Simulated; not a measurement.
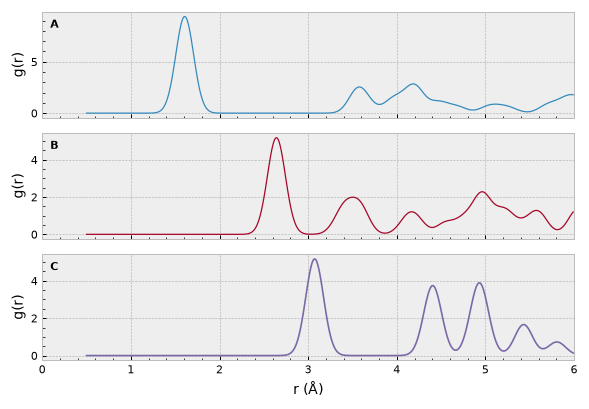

Partial pair correlation functions g(r) computed from the static structure of SiO₂, each distance broadened by a Gaussian of σ = 0.10 Å. Structure used: coordinates from a relaxation with the program, DFT, PBEsol, plane waves, PAW.

```yaml
crystal:
  lattice:
    - [4.95283, 0.00000, 0.00000]
    - [-2.47641, 4.28927, 0.00000]
    - [0.00000, 0.00000, 5.44435]
  atoms:
    - { symbol: Si, position: [0.47085, 0.00000, 0.66667] }
    - { symbol: Si, position: [0.00000, 0.47085, 0.33333] }
    - { symbol: Si, position: [0.52915, 0.52915, 0.00000] }
    - { symbol: O, position: [0.41269, 0.26604, 0.78623] }
    - { symbol: O, position: [0.73396, 0.14665, 0.45290] }
    - { symbol: O, position: [0.85335, 0.58731, 0.11957] }
    - { symbol: O, position: [0.26604, 0.41269, 0.21377] }
    - { symbol: O, position: [0.14665, 0.73396, 0.54710] }
    - { symbol: O, position: [0.58731, 0.85335, 0.88043] }
```

Q: The panels are unlabelled. Name the pair for each.

A: panel A is Si–O (first distance 1.62 Å); panel B is O–O (first distance 2.63–2.67 Å); panel C is Si–Si (first distance 3.08 Å).

Q: Tabulate the first and second shells, merging distances less than 0.12 Å apart and averaging over sites.

A:
```tsv
pair	first shell (Å)	neighbours in it	second shell (Å)	neighbours in the second
Si–O	1.62	4 O per Si	3.55–3.66	6
O–O	2.63–2.67	6 O per O	3.36–3.44	3
Si–Si	3.08	4 Si per Si	4.40–4.43	6
```

The PBEsol relaxation behind this (9 atoms in its input) took 13 s on 4 threads of Intel Xeon Platinum 8488C (Sapphire Rapids), with a peak memory of 0.47 GiB. Command: `dft run input.yaml --threads 4 --pin off --max-ram 7372MiB --backend cpu --events-out ev --progress --plain --runs-dir out`. The host was shared, and the program was a development build.
